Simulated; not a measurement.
**A Fermi-surface study of TiFe (space group Pm-3m, No. 221)**

Input file:

```yaml
crystal:
  lattice:
    - [2.976, 0.0, 0.0]
    - [0.0, 2.976, 0.0]
    - [0.0, 0.0, 2.976]
  atoms:
    - { symbol: Ti, position: [0.5, 0.5, 0.5] }
    - { symbol: Fe, position: [0.0, 0.0, 0.0], spin: 4.0 }
basis:
  ecutwfc: 420
kpoints:
  mp_grid: { grid: [14, 14, 14] }
hamiltonian:
  xc: pbe
scf:
  occupations: { method: gaussian, width: 0.05 }
output:
  forces: true
  eigenvalues: true
  eigenstates:
    nscf_kmesh: { grid: [34, 34, 34] }
    top_band: c6
    de_dk: true
    localisation: true
  stress: true
  populations: true
checkpoint:
  write: ck
  compress: false
  write_wavefunctions: false
  write_every: 100000
magnetization:
  spin_polarized: true
```

Command:

```sh
dft run input.yaml --threads 1 --pin off --max-ram 3072MiB --backend cpu --events-out ev --progress --plain --runs-dir out
```

All numbers here come from DFT PBE, scalar-relativistic, plane waves, PAW; levels and slopes on a dense k mesh at the converged density. Started with collinear moments, which vanished: the result is non-magnetic and both spins have the same bands. Mesh 34×34×34, interpolated with the band slopes. Unrelaxed database geometry (residual pressure −4 GPa).

### 1. The sheets

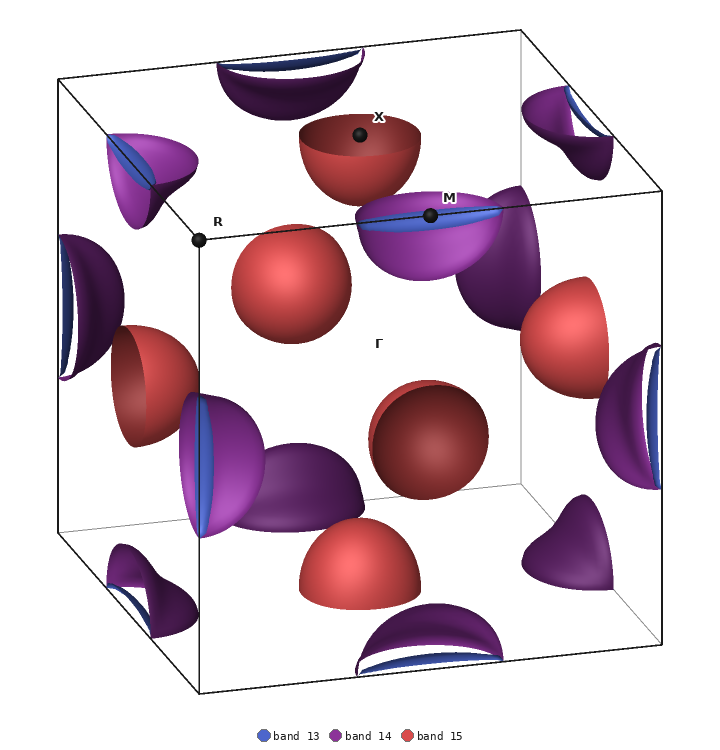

Computed Fermi surface of this crystal. Each colour is one band. The brighter face of a sheet looks towards empty states.

> Summarise the topology of this Fermi surface.

Three bands cross the Fermi level; this is a three-dimensional metal.

Band 13: three hole pockets centred at M (each 0.07 % of the zone).
Band 14: three hole pockets centred at M (each 0.94 % of the zone).
Band 15: three electron pockets centred at X (each 1.0 % of the zone).
A pocket cut by a face of the zone is counted once with the part on the opposite face.
The shape of the surface of band 13 changes its kind within 0.04 eV of this level, so small parts may appear, vanish, join or separate.

> How large are the density of states and the plasma frequency?

The density of states at the Fermi level is 0.44 states/eV per primitive cell. The intraband plasma frequency is 3.4 eV in all directions.

### 2. Cuts and bands

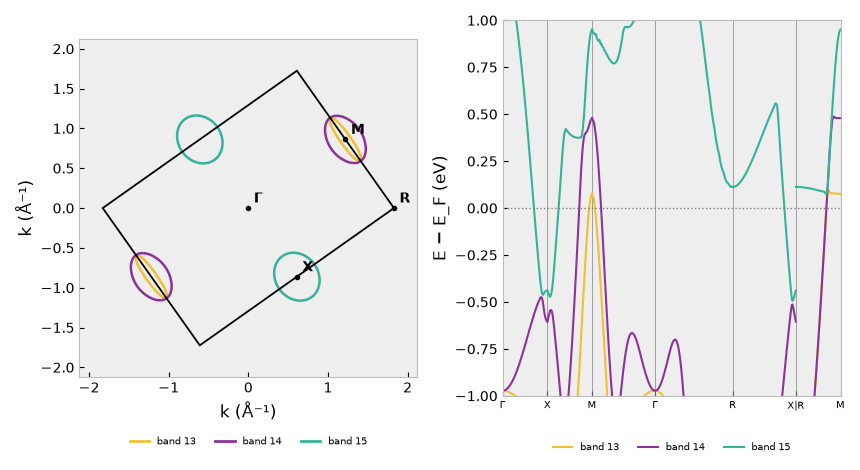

This crystal: cut through the Fermi surface in the plane through Γ, R and M, and the bands that cross the Fermi level.

> For each band, read its level at the labelled points (eV from the Fermi level).

```tsv
band	Γ	R	M	X
band 13	−0.97	below	+0.08	below
band 14	−0.97	below	+0.48	−0.60
band 15	above	+0.11	+0.95	−0.44
```

Negative values are filled states; "above" and "below" lie outside the plotted window.

### 3. Nesting

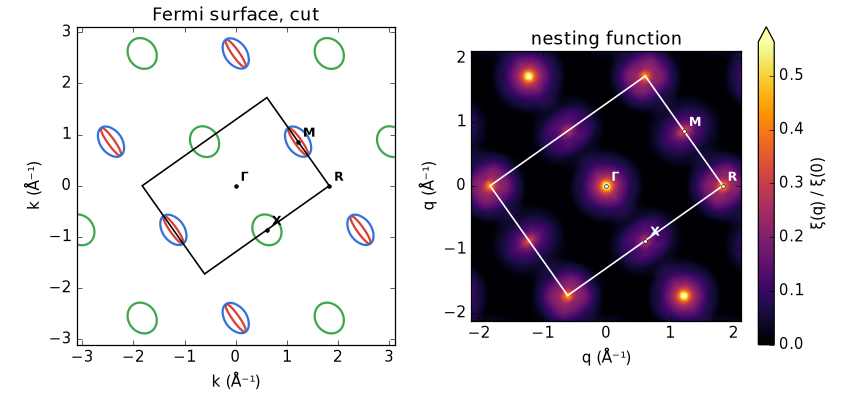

This crystal: a cut of the Fermi surface and the nesting function ξ(q) = Σ δ(ε_k) δ(ε_k+q) over all sheets (each δ a Gaussian as wide as the level changes between mesh points, at least 0.03 eV; heights depend on it), both in the plane through Γ, R and M.

> Where is the strongest nesting away from q = 0?

The highest maximum lies at R, at q = (−0.50, −0.50, −0.50) in units of the primitive reciprocal vectors. It reaches 0.51 of the value at q = 0, against a mean of 0.04. A peak of ξ alone doesn't prove an instability there.

### 4. Speeds

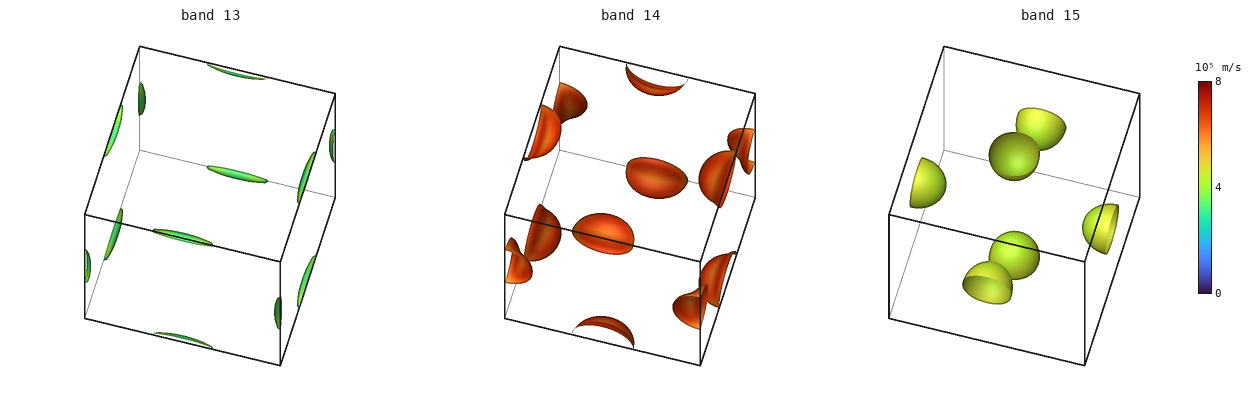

Fermi surface of this crystal, coloured by the Fermi speed.

> Give the range and mean of the Fermi speed for each band.

Band 13: 3.0 to 4.7 × 10⁵ m/s over most of the sheet, 3.9 × 10⁵ m/s on average over states. Band 14: 6.0 to 7.1 × 10⁵ m/s over most of the sheet, 6.6 × 10⁵ m/s on average over states. Band 15: 4.2 to 4.7 × 10⁵ m/s over most of the sheet, 4.5 × 10⁵ m/s on average over states.

> Which of these bands adds most to the density of states at the Fermi level?

Band 15, with 0.22 of 0.44 states/eV per cell.

### 5. Weight on the atoms

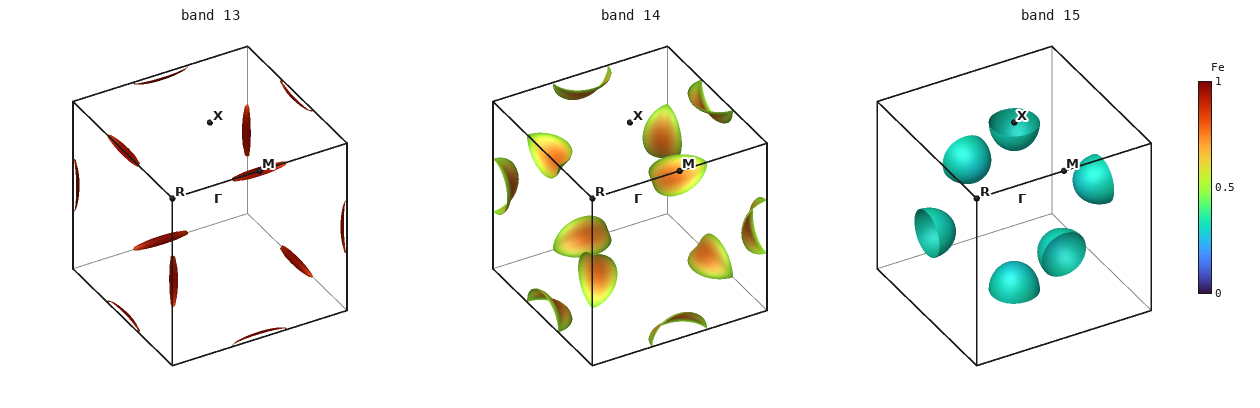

Fermi surface of this crystal, coloured by the weight of the states on Fe (Voronoi cells).

> How much Fe character do the sheets have, and what else?

Band 13: Fe (92 %) and Ti (8 %). Band 14: Fe (62 %) and Ti (38 %). Band 15: Ti (69 %) and Fe (31 %).

Necks and pockets thinner than about two mesh steps aren't resolved, so separate pockets may in truth be joined.

Cost: 45 s on 1 thread of Arm Neoverse V2, with other jobs on the host, peak memory 0.75 GiB.
